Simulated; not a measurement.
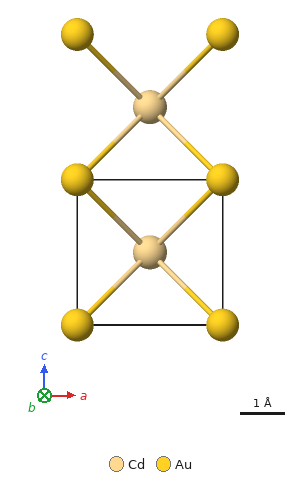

Crystalline CdAu (Pm-3m): the cell is strained along x alone, with the atoms kept at their fractional coordinates. x, y and z are the Cartesian axes of the input. The picture shows the reference cell. A ball-and-stick model of the cell of the calculation, repeated 1 × 2 × 2 with one cell outlined, seen along the b axis.

These are results of DFT PBEsol, scalar-relativistic, plane waves, PAW, not measurements. Settings: plane-wave cutoff 420 eV; k-point mesh 14 × 14 × 14; occupations gaussian; smearing width 0.15 eV; no spin polarisation. Energies (free energies at the smearing named) are counted from the cell as listed in its source, which wasn't relaxed.

```
Cd Au
1.0
     3.34000    0.00000    0.00000
     0.00000    3.34000    0.00000
     0.00000    0.00000    3.34000
Cd Au
1 1
Direct
  0.50000 0.50000 0.50000
  0.00000 0.00000 0.00000
```

> Predict the energy profile (the strain: −0.0200, −0.0150, −0.0100, −0.0050, 0.0000, 0.0050, 0.0100, 0.0150, 0.0175, 0.0200).

| strain | E − E(ref) (meV/atom) |
| --- | --- |
| −0.0200 | −2.9 |
| −0.0150 | −2.6 |
| −0.0100 | −2.0 |
| −0.0050 | −1.2 |
| 0.0000 | 0.0 |
| 0.0050 | 1.4 |
| 0.0100 | 3.1 |
| 0.0150 | 5.1 |
| 0.0175 | 6.2 |
| 0.0200 | 7.4 |

Of the computed points the lowest is at the strain −0.02, −2.9 meV/atom. The energy is still falling at the end of the range, so the minimum along this coordinate lies there or beyond. The end points stand at −2.9 meV/atom (−0.02) and 7.4 meV/atom (0.02). The unrelaxed reference is under a pressure of −2.2 GPa, which tilts the curve. The distortion takes the space group from Pm-3m to P4/mmm. At the strain −0.02 the cell of the drawing goes a 3.340 → 3.273 Å.

Run times: 10 of the runs behind this (PBEsol single point; inputs of 2 atoms) took 5 to 14 s of wall time each (median 10 s), on one thread of Arm Neoverse V1 or Arm Neoverse V2. Launch command: `dft run input.yaml --threads 1 --pin off --max-ram 2560MiB --backend cpu --events-out ev --progress --plain --runs-dir out`. The hosts were shared, so the times are rough. The program was a development build.
